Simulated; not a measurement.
Read the following structure.

```cif
data_structure
_symmetry_space_group_name_H-M 'P 1'
_symmetry_Int_Tables_number 1
_cell_length_a 3.0960
_cell_length_b 3.0960
_cell_length_c 3.0960
_cell_angle_alpha 90.000
_cell_angle_beta 90.000
_cell_angle_gamma 90.000
_cell_volume 29.68
loop_
_atom_site_label
_atom_site_type_symbol
_atom_site_fract_x
_atom_site_fract_y
_atom_site_fract_z
_atom_site_occupancy
Mg1 Mg 0.00000 0.00000 0.00000 1
Pd1 Pd 0.50000 0.50000 0.50000 1
```

Q: What would you see if this were drawn?

A: The structure is one of MgPd. The atoms follow space group Pm-3m (No. 221); the Bravais lattice is primitive cubic. In terms of structure types, this is caesium chloride (CsCl, B2) type. The cell holds 2 atoms (1 Mg, 1 Pd), Z = 1. Mg is linked to eight Pd in a cubic arrangement at 2.68 Å. Pd bonds to eight Mg in a cubic arrangement at 2.68 Å. The bonds build a three-dimensional framework.

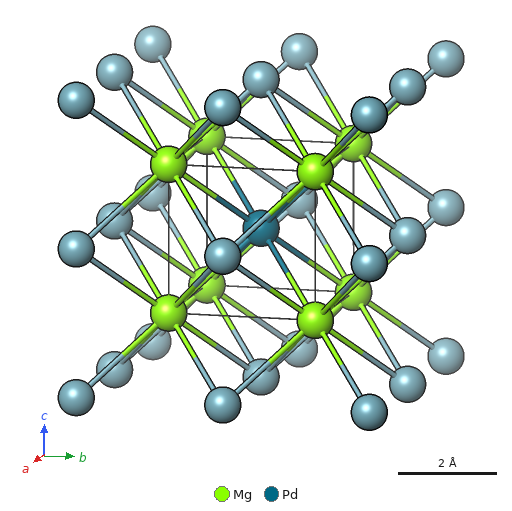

We look at a ball-and-stick model of the crystal slightly off an axis. Lines trace the edges of the conventional unit cell. Bonded neighbours in the next cells are drawn too, in fainter colours.

The cell started as a structure as deposited in the Crystallography Open Database. The cell was then strained or its atoms displaced on purpose. It was run through an electronic-structure code as a DFT input.

At this level of theory the cell isn't at rest (compressed, at 10 GPa), so its distances can differ from those at equilibrium, the more so the softer the solid.

Timing: the run behind this (2 atoms in its input) took 2.7 s of wall time on one thread (processor not recorded). The program was a development build.
